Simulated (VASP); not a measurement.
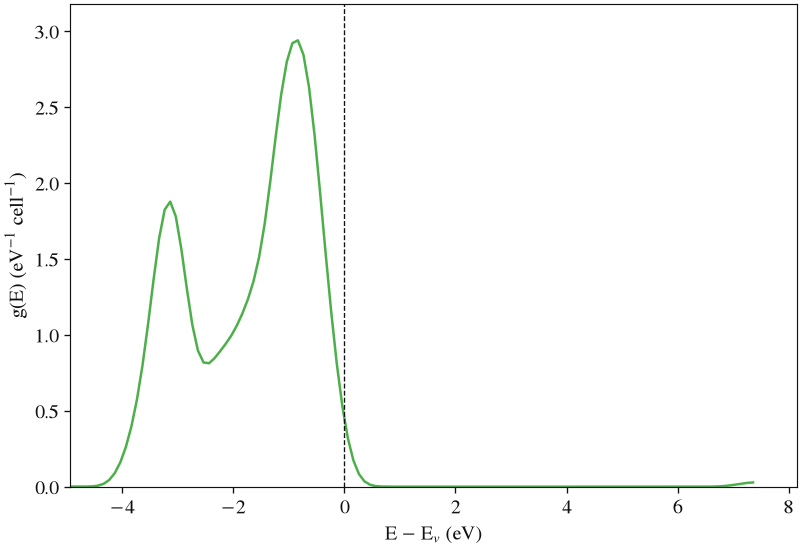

Density of states. Energies are counted from the top of the valence band. The DOS curve is built from the levels of the k mesh with Gaussians 0.55 eV wide, which also blur the band edges; ripples of that width can come from the mesh.

Structure: rocksalt MgO, space group Fm-3m, 2 atoms in the primitive cell; cubic a = 4.194 Å.

Computed with VASP 6.6.1: TB-mBJ, VASP PAW PBE potentials, release 64 (Mg, O), no spin polarisation, no spin-orbit coupling, 12×12×12 k mesh, 520 eV cutoff, Gaussian smearing of 0.02 eV.

Metal or insulator, going by the density of states?

Answer. There is a gap; over the k points computed it is 6.90 eV (direct to within 0.02 eV).

Where is the tallest peak of the filled states in the window?

Answer. Within the window shown, the tallest peak of the filled states lies 0.8 eV under the valence-band top, at about 2.9 states per eV and cell.

The PAW data sets were made with another functional. This is a model potential built to give gaps, with no total energy. The cell is a database's computed one.

Run time: the TB-mBJ band structure behind this (2 atoms in its input) took 94 s on one MPI rank of Intel Xeon Platinum 8259CL (Skylake/Cascade Lake). Command: `mpirun -np 1 vasp_std > vasp.out`. The host was shared with other jobs.
